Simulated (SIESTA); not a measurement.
# Ge: 7 runs along one coordinate

System: Ge (4 atoms in the cell).
Method: Kohn-Sham DFT of a periodic cell, PBEsol, PseudoDojo 0.4 standard, converted to PSML, no spin polarisation (SIESTA 5.4.2).

The 7 runs differ only in the geometry, by an even scaling of the cell at fixed fractional positions. The structure derives from a Materials Project entry.

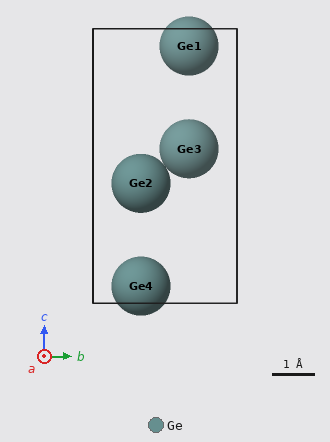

Figure 1. The structure of run 4 (spheres-only view of the cell of the calculation, along the a axis; atoms are numbered from 1 in the order of the input). An atom can appear more than once, as a periodic image.

## Input of run 4
```
SystemName                      Ge
SystemLabel                     Ge
NumberOfSpecies                 1
NumberOfAtoms                   4
%block ChemicalSpeciesLabel
  1  32 Ge
%endblock ChemicalSpeciesLabel

LatticeConstant                 1.0 Ang
%block LatticeVectors
     3.9975858431     0.0000000000     0.0000000000
    -1.9987929216     3.4620108940     0.0000000000
     0.0000000000     0.0000000000     6.5993779500
%endblock LatticeVectors
AtomicCoordinatesFormat         Fractional
%block AtomicCoordinatesAndAtomicSpecies
     0.3333333333     0.6666666667     0.9370987500  1  Ge
     0.6666666667     0.3333333333     0.4370987500  1  Ge
     0.3333333333     0.6666666667     0.5629012500  1  Ge
     0.6666666667     0.3333333333     0.0629012500  1  Ge
%endblock AtomicCoordinatesAndAtomicSpecies

%block kgrid.MonkhorstPack
    8   0   0  0.0
    0   8   0  0.0
    0   0   4  0.0
%endblock kgrid.MonkhorstPack
XC.Functional                   GGA
XC.Authors                      PBEsol
PAO.BasisSize                   DZP
PAO.EnergyShift                 0.003 Ry
Mesh.Cutoff                     800 Ry
OccupationFunction              FD
ElectronicTemperature           0.05 eV
MaxSCFIterations                120
SCF.MustConverge                false
SCF.Mixer.Method                Pulay
SCF.Mixer.Weight                0.25
SCF.Mixer.History               8
SCF.DM.Tolerance                5.0e-05
SCF.H.Tolerance                 1.0e-03 eV
WriteForces                     true
Charge.Mulliken                 end
%block PAO.Basis
  Ge 4
  n=4 0 2
    5.960 0.000
  n=4 1 2
    8.130 0.000
  n=3 2 2
    3.189 0.000
  n=4 2 1
    8.130
%endblock PAO.Basis
```

Command:
```bash
siesta < Ge.fdf > Ge.out 2>&1
```

Run 3 differs from it as follows:
```diff
-     3.9975858431     0.0000000000     0.0000000000
-    -1.9987929216     3.4620108940     0.0000000000
-     0.0000000000     0.0000000000     6.5993779500
+     3.9707555995     0.0000000000     0.0000000000
+    -1.9853777998     3.4387752215     0.0000000000
+     0.0000000000     0.0000000000     6.5550854883
```

## Results, with one run withheld

| run | volume per atom (Å³) | free energy per atom, from the lowest run given (meV) | pressure (GPa) | gap on the mesh (eV) |
| --- | --- | --- | --- | --- |
| 1 | 21.463 | 31.41 | 6.22 | 0.00 |
| 2 | 21.920 | 16.61 | 4.19 | 0.00 |
| 3 | 22.377 | ? | ? | ? |
| 4 | 22.833 | 1.64 | 1.26 | 0.10 |
| 5 | 23.290 | 0.00 | −0.07 | 0.17 |
| 6 | 23.747 | 2.20 | −1.39 | 0.11 |
| 7 | 24.203 | 8.04 | −2.46 | 0.05 |

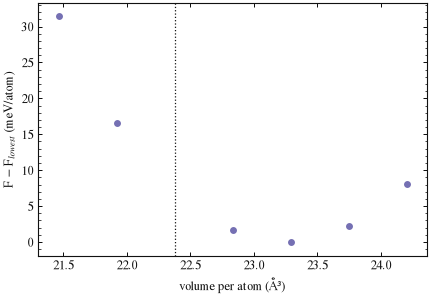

Figure 2. Free energy per atom of the runs given; the dotted line marks run 3.

Estimate the energy of run 3 from the others.

A cubic polynomial in V^(−2/3) (the Birch–Murnaghan form), fitted to the 6 runs given, misses them by at most 0.17 meV per atom. With x = V^(−2/3) − 0.12410 Å⁻², it reads F = 1.1785 + 1827.5 x + 7.1302e+05 x² − 1.9347e+06 x³ (meV per atom). At run 3 it gives 6.90 meV per atom, and the run itself gives 7.07. The slope of the fit gives a pressure −dF/dV of 2.66 GPa there, and the run prints 2.58 GPa. The two needn't agree exactly: the fit is approximate, and the printed stress is taken on a finite basis. The fit has its minimum at 23.231 Å³ per atom, where V d²F/dV² gives 66.6 GPa. Cell shape and fractional positions are held, so this is the stiffness under even scaling; the relaxed bulk modulus wasn't computed. The gap on the mesh lies between 0.00 eV (run 1) and 0.17 eV (run 5); run 3 has 0.00 eV. These are gaps of this functional on this mesh, which can miss the band edges; they aren't the measured gap.

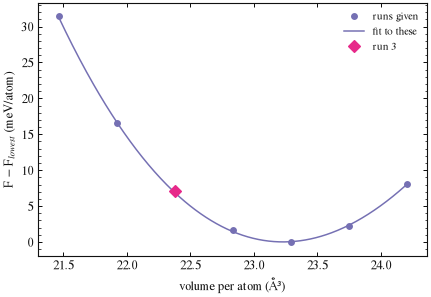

Figure 3. The fit and the withheld run.

## Some lines of the output (run 3)
```
[...]
outcell: Cell volume (Ang**3)        :     89.5067
stepf: Fermi-Dirac step function
siesta: Etot    =     -9707.366876
siesta: FreeEng =     -9707.367944
        iscf     Eharris(eV)        E_KS(eV)     FreeEng(eV)     dDmax    Ef(eV) dHmax(eV)
siesta: E_KS(eV) =            -9707.4398
siesta: E_KS - E_eggbox =     -9707.4398
siesta: Etot    =     -9707.439792
siesta: FreeEng =     -9707.440979
siesta:         Fermi =      -4.537257
siesta: Cell volume =         89.506651 Ang**3
    Orbital volume contribution        =           4.809726 eV
```

Notes: Points of doubt noted for this run: mulliken charges of long orbitals. With a small basis of atomic orbitals these values can differ much from converged plane-wave results.

Cost: 7 timed runs behind this (PBEsol single point; inputs of 4 atoms) needed 1.7 to 2 min of wall time each (median 1.8 min), on one thread of Arm Neoverse V1. The hosts were shared with other jobs, which can slow a run.
